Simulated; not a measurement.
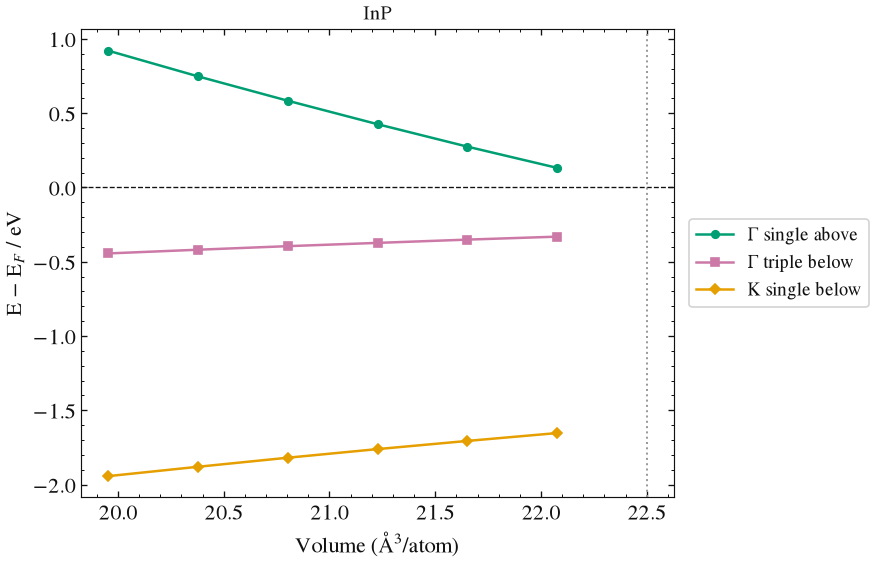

Levels at named k points against volume, from the Fermi level of each run. Each is named by its point, its degeneracy (spin aside) and its side of the Fermi level at the middle volume, where it is the nearest level on that side. One run is left out (dotted line).

System: rocksalt InP, space group Fm-3m, 2 atoms in the primitive cell. The cell is scaled at fixed shape and fractional positions; at the middle volume, cubic a = 5.538 Å. Level of theory: PBE, built-in PAW, no spin polarisation, no spin-orbit coupling, 8×8×8 k mesh, 420 eV cutoff, Fermi-Dirac smearing of 0.05 eV.

```
       volume  Γ single above (eV)  Γ triple below (eV)  K single below (eV)
19.95 Å³/atom                 0.92                −0.44                −1.94
20.38 Å³/atom                 0.75                −0.42                −1.88
20.80 Å³/atom                 0.58                −0.40                −1.82
21.23 Å³/atom                 0.43                −0.37                −1.76
21.65 Å³/atom                 0.28                −0.35                −1.71
22.08 Å³/atom                 0.13                −0.33                −1.65
```

Q: Estimate the levels at 22.50 Å³/atom.

A: Fits against the logarithm of the volume give −0.02 eV for Γ single above, −0.31 eV for Γ triple below and −1.60 eV for K single below. The run gives −0.01, −0.31 and −1.60 eV; the largest miss is 0.02 eV.

Spin-orbit coupling is left out, which matters for In. The usual form of InP is zincblende. The Fermi level is that of this mesh and smearing. The pressure runs from 5 to −4 GPa along the series.

Timing: 7 timed runs behind this (PBE single point; inputs of 2 atoms) took 0.8 to 1 s of wall time each (median 0.93 s), on 2 threads of Intel Xeon Platinum 8259CL (Skylake/Cascade Lake). Launch command: `dft run input.yaml --threads 2 --pin off --max-ram 5120MiB --backend cpu --events-out ev --progress --plain --runs-dir out`. The hosts were shared with other jobs. The program was a development build.
